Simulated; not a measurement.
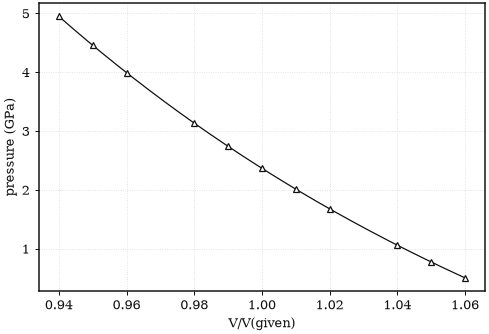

The plot gives the computed pressure against V/V(given) for Pb, space group Fd-3m (No. 227).

Cell as given: a = 4.863 Å, b = 4.863 Å, c = 4.863 Å, α = 60.00°, β = 60.00°, γ = 60.00°; 2 atoms.

Computed with an electronic-structure code: periodic Kohn-Sham DFT of a crystal at fixed atoms, scaled to the stated factor times the given cell; pressure positive in compression. Level: PBE, no spin-orbit coupling.

```tsv
setting	value
method	all-electron PAW
relativity	scalar
k mesh	8×8×8
occupations	Fermi–Dirac
smearing width	0.05 eV
nucleus	Gaussian
```

V(given) is 40.67 Å³/atom.

The numbers behind the figure:

| V/V(given) | pressure (GPa) |
| --- | --- |
| 0.94 | 4.951 |
| 0.95 | 4.459 |
| 0.96 | 3.994 |
| 0.98 | 3.136 |
| 0.99 | 2.742 |
| 1.00 | 2.368 |
| 1.01 | 2.014 |
| 1.02 | 1.679 |
| 1.04 | 1.061 |
| 1.05 | 0.776 |
| 1.06 | 0.505 |

Keep in mind: no spin-orbit coupling on heavy atoms; the volumes run don't bracket the minimum of the energy, so any equilibrium value is extrapolated.

Timing: 10 timed runs behind this (inputs of 2 atoms) needed 4.2 to 11 s of wall time each (median 4.8 s), on one thread of Arm Neoverse V1. The hosts were shared, so the times are rough. The program was a development build.
